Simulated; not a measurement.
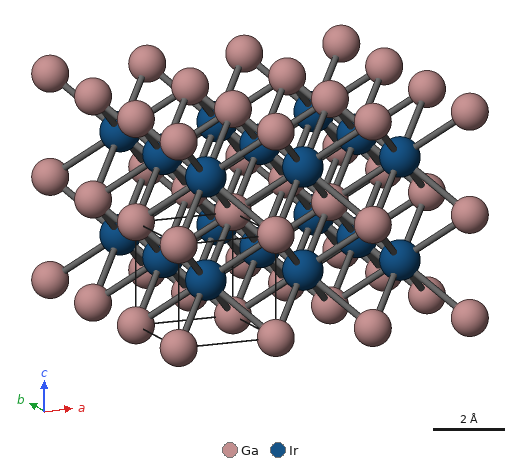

This is a symmetric starting cell of GaIr (made from another compound by putting Ga in place of Al). A ball-and-stick model of the cell of the calculation, repeated 3 × 3 × 2 with one cell outlined, seen slightly off an axis.

Theory: DFT PBE, scalar-relativistic, plane waves, PAW. (plane-wave cutoff 420 eV; k-point mesh 14 × 14 × 14; occupations gaussian; smearing width 0.1 eV; no spin polarisation)

Change: All lengths are scaled by −2.2 % (volume −6.4 %), the atoms keeping their fractional coordinates. No relaxation follows. The starting cell wasn't computed here and needn't be at equilibrium, so the pressure needn't be due to the change alone.

### Predict the response.

Near-neighbour distances before and after: Ga–Ir 2.599 → 2.542 Å. The space group stays Pm-3m (No. 221). The pressure is 35.5 GPa (not all of it need come from the change, since the unchanged cell can be under pressure at this level too). All forces vanish by symmetry.

The changed structure in the same view:

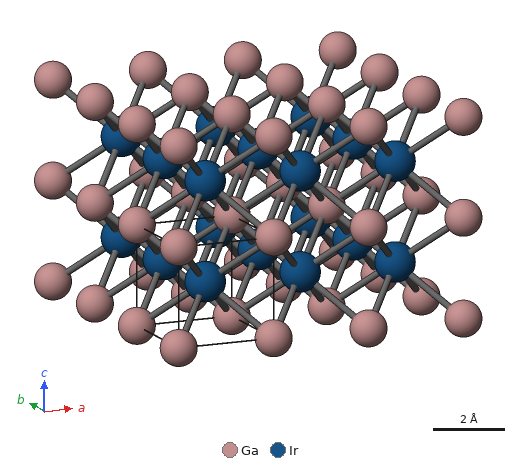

Time and hardware: the PBE single point behind this (2 atoms in its input) took 3.7 s of wall time on one thread (processor not recorded). The program was a development build.
